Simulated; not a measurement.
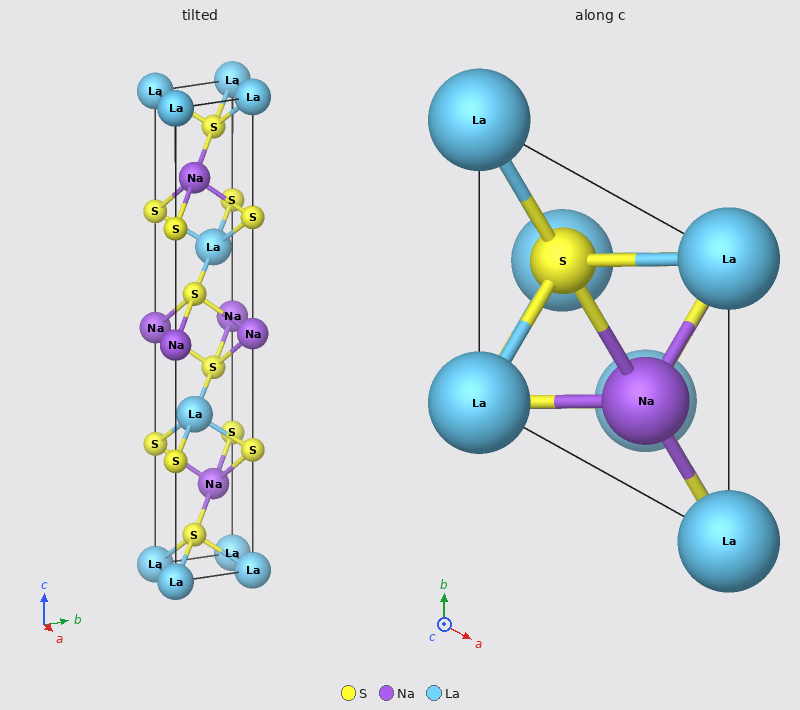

Shown here is a ball-and-stick view of the crystal, taken slightly off an axis and along the c axis. Lines trace the edges of the drawn cell (a repeat of the simulation cell).

NaLaS₂, a = 4.225 Å, b = 4.185 Å, c = 19.847 Å, α = 90.00°, β = 90.00°, γ = 119.07°. Strictly the space group is P-1 (No. 2, within 0.01 Å). It is a distorted form of a rhombohedral (trigonal R) structure, space group R-3m (No. 166) within 0.25 Å: α-NaFeO₂ type. The model was built from a structure listed in the Materials Project. The cell was then strained or its atoms displaced on purpose. The program was used for an electronic-structure calculation on it.

This one geometry was computed with an electronic-structure code (DFT, plane waves, PAW) at three levels of theory: r2SCAN, PBE and HSE06. It was relaxed with r2SCAN and then strained.

Question: How does the band gap change with the level of theory?

Answer: PBE: a gap of 2.53 eV, indirect; r2SCAN: a gap of 2.89 eV, indirect; HSE06: a gap of 3.36 eV, indirect.

Question: Collect the results in a table.

Answer:
| level | cutoff (eV) | k-mesh of the run's cell | gap (eV) | pressure (GPa) |
| --- | --- | --- | --- | --- |
| r2SCAN | 500 | 8×8×8 | 2.89 | 0.0 |
| PBE | 420 | 8×8×8 | 2.53 | 0.3 |
| HSE06 | 420 | 6×6×6 | 3.36 | -0.3 |

Gaps are taken on the k-mesh, the band path or extra points of each run.

Wall-clock times with 4 atoms in the input: PBE single point, 9.2 s; r2SCAN single point, 20 s; HSE06 single point, 6.3 min. They ran on 4 threads of Arm Neoverse V2. Launch command: `dft run input.yaml --threads 4 --pin off --max-ram 4608MiB --backend cpu --events-out ev --progress --plain --runs-dir out`. Each time covers all that its run computed. The hosts were shared, so the times are rough. The program was a development build.
